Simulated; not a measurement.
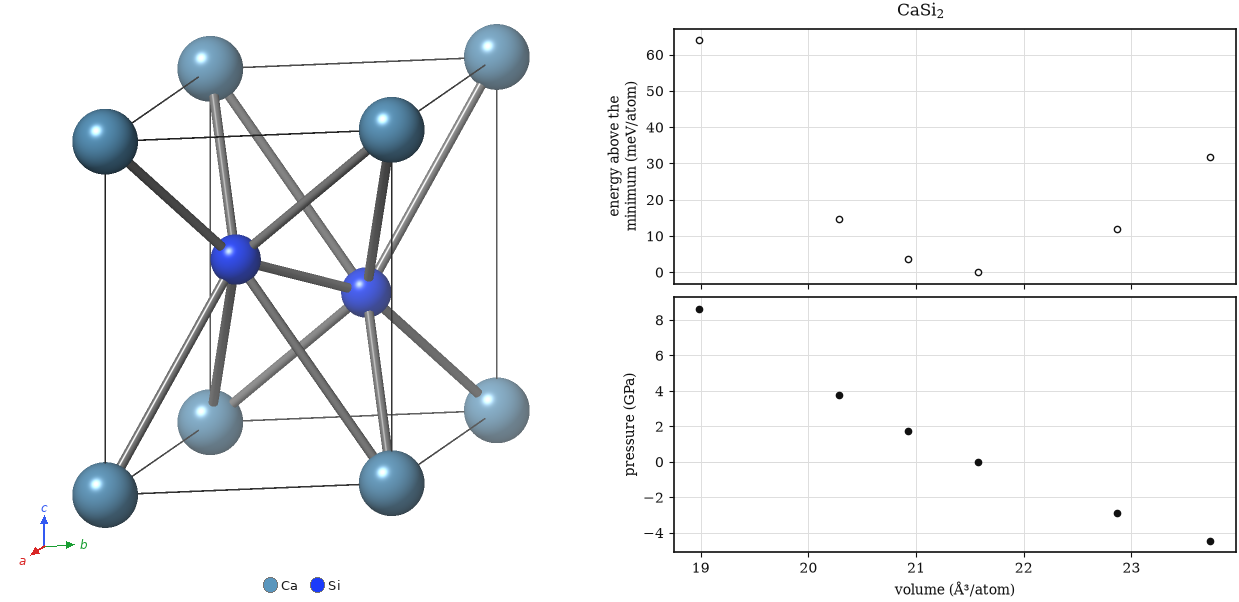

The figure shows the energy above the minimum and pressure against volume for CaSi₂, space group P-3m1 (No. 164). The conventional cell is drawn beside the plot.

Cell as given: a = 3.894 Å, b = 3.894 Å, c = 4.929 Å, α = 90.00°, β = 90.00°, γ = 120.00°; 3 atoms.

Calculation: third-order Birch-Murnaghan fit to density functional energies at scaled volumes of the given relaxed cell, shape and atoms relaxed at each volume; energies count from the fitted minimum; plane waves with PAW datasets, Γ-centred k mesh. Level: PBE, no spin polarisation.

```tsv
setting	value
wave cutoff	420 eV
k mesh	12×12×10
occupations	Gaussian
smearing width	0.1 eV
```

The points at volume 19.633 Å³/atom and 22.222 Å³/atom are left out of the plot. What values does the calculation give there?

```csv
volume (Å³/atom),energy above the minimum (meV/atom),pressure (GPa)
19.633,34.4,6.07
22.222,3.1,-1.52
```

Run times: 8 of the runs behind this (inputs of 3 atoms) needed 20 to 39 s of wall time each (median 22 s), on one thread of Arm Neoverse V1 or Intel Xeon Platinum 8559C (Emerald Rapids). The hosts were shared, and the program was a development build.
